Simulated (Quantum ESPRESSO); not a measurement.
Geometry relaxation, with input and output: CdS

- system: CdS (P1, 2 atoms in the cell)
- method: Kohn-Sham DFT of a periodic cell, LDA, GBRV 1.5 LDA, no spin polarisation (Quantum ESPRESSO 7.5)

The structure derives from a Materials Project entry.

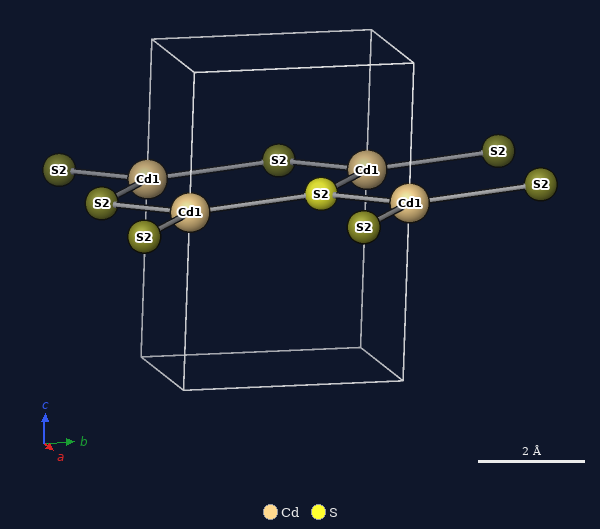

Figure 1. The starting structure (ball-and-stick view of the cell of the calculation, set on other vectors, seen slightly off an axis; neighbours outside the cell are drawn fainter; atoms are numbered from 1 in the order of the input). An atom can appear more than once, as a periodic image. Near neighbours in the periodic cell (some may lie outside the picture): Cd has 3 S at 2.16 to 2.62 Å; S has 3 Cd at 2.16 to 2.62 Å.

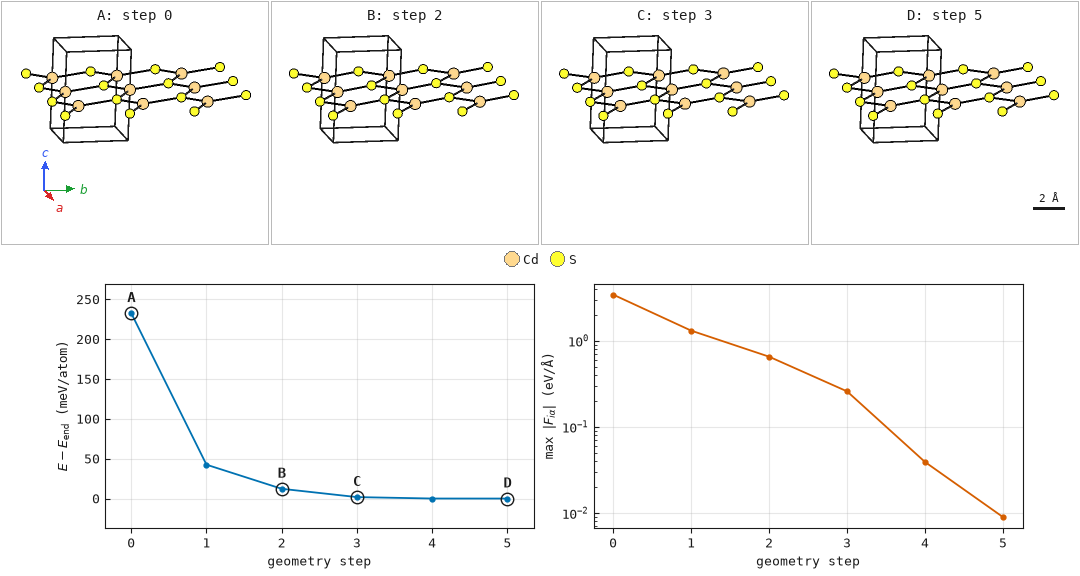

Figure 2. Frames of the relaxation (ball-and-stick view of the cell of the calculation, set on other vectors, repeated 2 × 2 × 1, with bonded neighbours outside it, seen slightly off an axis) above the curves, on which the letters mark them (steps are counted from 0).

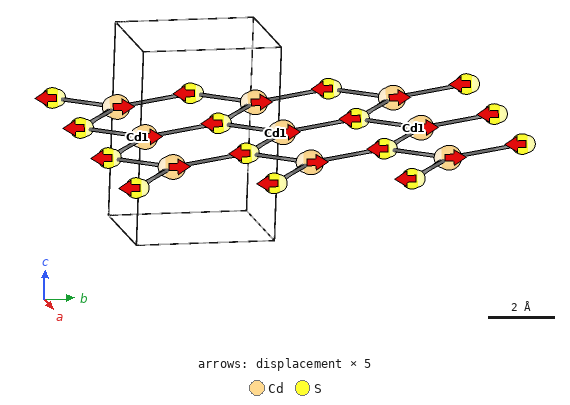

Figure 3. Start (faint) and end (solid) with the displacements as red arrows, magnified 5 times (ball-and-stick view of the cell of the calculation, set on other vectors, repeated 2 × 2 × 1, with bonded neighbours outside it, seen slightly off an axis). The largest moves, 0.14 Å, are those of Cd1 and S2. By element the largest moves are Cd 0.14 Å, S 0.14 Å. The lattice vectors keep their values. Among the contacts that change: Cd1–S2 2.624 → 2.365 Å. Among the angles that change: S2–Cd1–S2 106.2° → 96.0°, Cd1–S2–Cd1 106.2° → 96.0°, S2–Cd1–S2 129.9° → 138.0°. The space group stays P1 (No. 1). The energy falls by 233 meV per atom in 5 geometry steps. The largest force component goes from 3.4 to 0.009 eV/Å. (Atoms are counted from 1 in the order of the input.)

These pictures come from the run below.

## Input file
```python
import numpy as np
from ase.calculators.espresso import Espresso, EspressoProfile
from ase.io import read

atoms = read('POSCAR')

input_data = {
    'control': {'calculation': 'scf', 'prefix': 'pwscf', 'outdir': './tmp', 'tprnfor': True, 'tstress': True, 'disk_io': 'low'},
    'system': {'ecutwfc': 45.0, 'ecutrho': 360.0, 'nbnd': 15, 'occupations': 'smearing', 'smearing': 'gaussian', 'degauss': 0.00999582},
    'electrons': {'conv_thr': 4e-10, 'electron_maxstep': 120, 'mixing_beta': 0.5},
}
pseudopotentials = {'S': 's_lda_v1.4.uspp.F.UPF', 'Cd': 'cd_lda_v1.uspp.F.UPF'}
profile = EspressoProfile(command='pw.x', pseudo_dir='pseudo')
dft = Espresso(profile=profile, input_data=input_data, pseudopotentials=pseudopotentials, kpts=(5, 4, 2), koffset=(0, 0, 0))
atoms.calc = dft

from ase.optimize import BFGSLineSearch
done = BFGSLineSearch(atoms, trajectory='opt.traj').run(fmax=0.02, steps=30)
print('converged', done)
print(f'energy {atoms.get_potential_energy():.8f} eV')
print('forces (eV/A)')
print(np.round(atoms.get_forces(), 6))
print('stress (eV/A^3, Voigt)')
print(np.round(atoms.get_stress(), 8))
print(f'Fermi level {dft.get_fermi_level():.4f} eV')
```

## File POSCAR
```
CdS
1.0
    4.1891073600     -0.5144496800      0.2753888200
   -2.5400801700      3.6510149900      0.0137452900
    0.3751093000      0.2381884200      6.3686584000
Cd S
1 1
Direct
    0.9964474600      0.9987734200      0.4403639500
    0.6702192100      0.3345599100      0.4366360500
```

Run as:
```bash
OMP_NUM_THREADS=1 python run.py
```

## Log
```
Step[ FC]          Energy          fmax
BFGSLineSearch:    0[  0]    -1885.536595       3.4494
BFGSLineSearch:    1[  1]    -1885.916923       1.3656
BFGSLineSearch:    2[  2]    -1885.977435       0.6550
BFGSLineSearch:    3[  3]    -1885.998274       0.2674
BFGSLineSearch:    4[  4]    -1886.001856       0.0415
BFGSLineSearch:    5[  5]    -1886.001938       0.0093
converged True
energy -1886.00193823 eV
forces (eV/A)
[[ 0.002106 -0.001006  0.00899 ]
 [-0.002106  0.001006 -0.00899 ]]
stress (eV/A^3, Voigt)
[-0.00316397 -0.02103958  0.00021485 -0.0025534  -0.00139376 -0.01933732]
Fermi level 1.3929 eV
```

## Trajectory as extended XYZ (Å, eV, eV/Å), 6 frames, from step=0 to step=5
```
2
Lattice="4.1891 -0.5144 0.2754 -2.5401 3.6510 0.0137 0.3751 0.2382 6.3687" Properties=species:S:1:pos:R:3:forces:R:3 step=0 energy=-1885.53660
Cd    1.8024    3.2388    3.0927   -3.4310   0.2948  -0.1977
S     2.1216    0.9807    2.9700    3.4310  -0.2948   0.1977
2
Lattice="4.1891 -0.5144 0.2754 -2.5401 3.6510 0.0137 0.3751 0.2382 6.3687" Properties=species:S:1:pos:R:3:forces:R:3 step=1 energy=-1885.91692
Cd    1.6035    3.2559    3.0812    1.3114  -0.3710   0.0854
S     2.3205    0.9636    2.9814   -1.3114   0.3710  -0.0854
2
Lattice="4.1891 -0.5144 0.2754 -2.5401 3.6510 0.0137 0.3751 0.2382 6.3687" Properties=species:S:1:pos:R:3:forces:R:3 step=2 energy=-1885.97744
Cd    1.6566    3.2327    3.0850    0.0080   0.6534   0.0451
S     2.2675    0.9868    2.9777   -0.0080  -0.6534  -0.0451
2
Lattice="4.1891 -0.5144 0.2754 -2.5401 3.6510 0.0137 0.3751 0.2382 6.3687" Properties=species:S:1:pos:R:3:forces:R:3 step=3 energy=-1885.99827
Cd    1.6815    3.2789    3.0904   -0.2587  -0.0663  -0.0135
S     2.2425    0.9406    2.9722    0.2587   0.0663   0.0135
2
Lattice="4.1891 -0.5144 0.2754 -2.5401 3.6510 0.0137 0.3751 0.2382 6.3687" Properties=species:S:1:pos:R:3:forces:R:3 step=4 energy=-1886.00186
Cd    1.6674    3.2709    3.0895    0.0392  -0.0082   0.0109
S     2.2566    0.9486    2.9731   -0.0392   0.0082  -0.0109
2
Lattice="4.1891 -0.5144 0.2754 -2.5401 3.6510 0.0137 0.3751 0.2382 6.3687" Properties=species:S:1:pos:R:3:forces:R:3 step=5 energy=-1886.00194
Cd    1.6690    3.2710    3.0904    0.0021  -0.0010   0.0090
S     2.2551    0.9485    2.9722   -0.0021   0.0010  -0.0090
```

## Key numbers

| quantity | value |
| --- | --- |
| outcome | converged |
| space group (tolerance 0.01 Å) | P1 (1) |
| electrons treated | 18 |
| free energy | −1886.0021 eV |
| Fermi energy | 1.393 eV |
| gap on the k-point mesh | 0.18 eV |
| pressure | 1.28 GPa |
| final volume | 88.52 Å³ |
| largest force (length of the vector) at the end | 0.009 eV/Å |
| final cell | a = 4.230 Å, b = 4.448 Å, c = 6.384 Å, α = 89.99°, β = 83.19°, γ = 131.70° |
| hardware | 1 thread of Intel Xeon (Sapphire Rapids), 16 GiB of memory available, shared host |
| wall time | 2.7 min |
| peak memory | 0.29 GiB |

## Remarks

Further notes kept with the run: negative rho. Points of doubt noted for this run: coarse mesh. The mesh needn't hold the band edges, so the true gap of this method can differ. The k-point mesh may be coarse for a cell of this size, so the results may not be converged.
